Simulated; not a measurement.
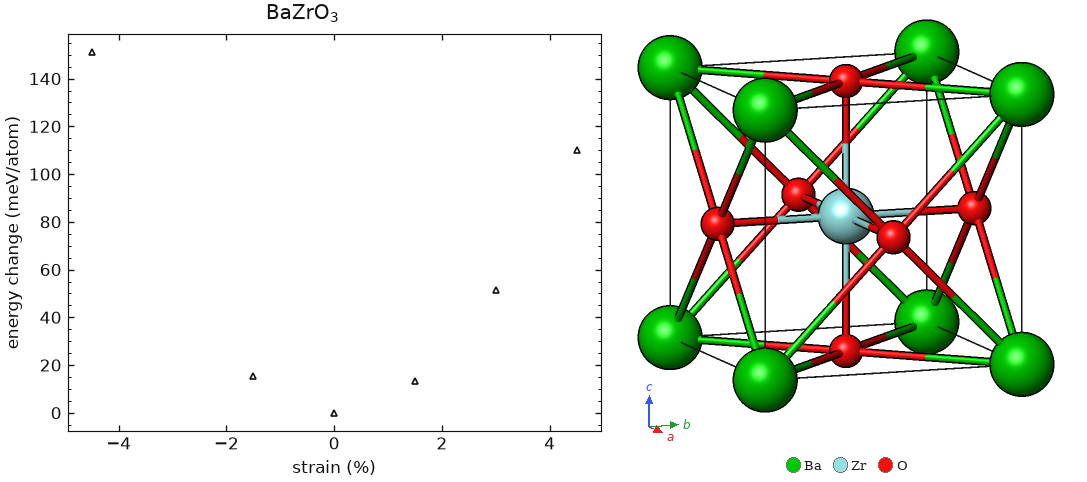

The picture above shows the energy change against strain for BaZrO₃, space group Pm-3m (No. 221). The cell is drawn beside the plot.

Starting cell:
```yaml
crystal:
  lattice:
    - [4.22681, 0.00000, 0.00000]
    - [0.00000, 4.22681, 0.00000]
    - [0.00000, 0.00000, 4.22681]
  atoms:
    - { symbol: Ba, position: [0.00000, 0.00000, 0.00000] }
    - { symbol: Zr, position: [0.50000, 0.50000, 0.50000] }
    - { symbol: O, position: [0.50000, 0.00000, 0.50000] }
    - { symbol: O, position: [0.50000, 0.50000, 0.00000] }
    - { symbol: O, position: [0.00000, 0.50000, 0.50000] }
```

How it was computed, with an electronic-structure code: energy, stress and cell of a relaxed crystal along a series of strains, atoms and what the cell freedom names relaxed within the symmetry; plane waves with PAW datasets, Γ-centred k mesh; energies extrapolated to zero smearing. Level: PBE, no spin polarisation.

wave cutoff 420 eV; k mesh 6×6×6; occupations Gaussian; smearing width 0.02 eV; strain kind isotropic; cell freedom cell held, all vectors scaled.

The point at strain −3.0 % is left out of the plot. What does the calculation give there?

```json
{"strain (%)": "-3.0", "energy change (meV/atom)": "64"}
```

Timing: 7 timed runs behind this (PBE single point; inputs of 5 atoms) needed 2.7 to 4.2 s of wall time each (median 3.3 s), on one thread of AMD EPYC 7R43 (Zen 3) or Arm Neoverse V1. Launch command: `dft run input.yaml --threads 1 --pin off --max-ram 2560MiB --backend cpu --events-out ev --progress --plain --runs-dir out`. The hosts were shared, so the times are rough. The program was a development build.
